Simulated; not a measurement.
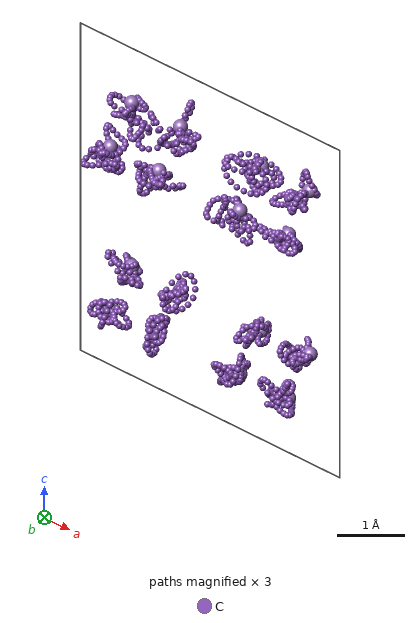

Molecular dynamics of a 16-atom cell of C (set up in P6_3/mmc), of which 166 fs are on record. Dots mark each atom's position at evenly spaced times, in the colour of its element; spheres stand at the starting positions. The excursions are magnified 3 times. Seen along the b axis in the simulation cell.

Theory: DFT PBE, scalar-relativistic, plane waves, PAW. Run with plane-wave cutoff 420 eV; k-point mesh 2 × 2 × 2; Fermi-Dirac smearing 0.103 eV; volume 1.04 times that of the reference cell; Langevin thermostat and barostat (NPT); set temperature 1200 K; time step 2 fs; friction 0.02 per fs; target pressure 10 GPa.

Input
```yaml
crystal:
  lattice:
    - [-1.2776440803, 2.2129444611, -4.1727983206]
    - [-1.2776440803, 2.2129444611, 4.1727983206]
    - [5.1105763213, -1.0e-10, 0.0]
  atoms:
    - { symbol: C, position: [0.3020833333, 0.3645833333, 0.1666666667] }
    - { symbol: C, position: [0.8020833333, 0.8645833333, 0.1666666667] }
    - { symbol: C, position: [0.3020833333, 0.3645833333, 0.6666666667] }
    - { symbol: C, position: [0.8020833333, 0.8645833333, 0.6666666667] }
    - { symbol: C, position: [0.8854166667, 0.4479166667, 0.3333333333] }
    - { symbol: C, position: [0.3854166667, 0.9479166667, 0.3333333333] }
    - { symbol: C, position: [0.8854166667, 0.4479166667, 0.8333333333] }
    - { symbol: C, position: [0.3854166667, 0.9479166667, 0.8333333333] }
    - { symbol: C, position: [0.1145833333, 0.5520833333, 0.1666666667] }
    - { symbol: C, position: [0.6145833333, 0.0520833333, 0.1666666667] }
    - { symbol: C, position: [0.1145833333, 0.5520833333, 0.6666666667] }
    - { symbol: C, position: [0.6145833333, 0.0520833333, 0.6666666667] }
    - { symbol: C, position: [0.6979166667, 0.6354166667, 0.3333333333] }
    - { symbol: C, position: [0.1979166667, 0.1354166667, 0.3333333333] }
    - { symbol: C, position: [0.6979166667, 0.6354166667, 0.8333333333] }
    - { symbol: C, position: [0.1979166667, 0.1354166667, 0.8333333333] }
basis:
  ecutwfc: 420
kpoints:
  mp_grid: { grid: [2, 2, 2], shift: [0.5, 0.5, 0.5] }
hamiltonian:
  xc: pbe
scf:
  occupations: { method: fermi_dirac, width: 0.1034 }
  lower_state_search: "off"
  convergence: { dr2_threshold: 1.0e-07 }
output:
  forces: true
  stress: true
md:
  timestep: 2.0
  n_steps: 106
  ensemble: npt_langevin
  temperature: 1200.0
  initial_velocities: maxwell_boltzmann
  seed: 72378
  friction: 0.02
  pressure: 10.0
```

Run as
```bash
dft run input.yaml --threads 4 --pin off --max-ram 5120MiB --backend cpu --events-out ev --progress --plain --runs-dir out
```

> How do the atoms move?

Root-mean-square distances from the starting positions over the second half, with the common drift of all atoms taken out: C 0.08 Å. That is small against the typical shortest distance between atoms in the first frame, about 1.6 Å: the atoms vibrate about their sites and the arrangement holds. The run was cut off by its time limit after 83 steps.

The PBE dynamics run behind this (16 atoms in its input) was stopped at its time limit after 2 min of wall time on 4 threads (processor not recorded). The program was a development build.
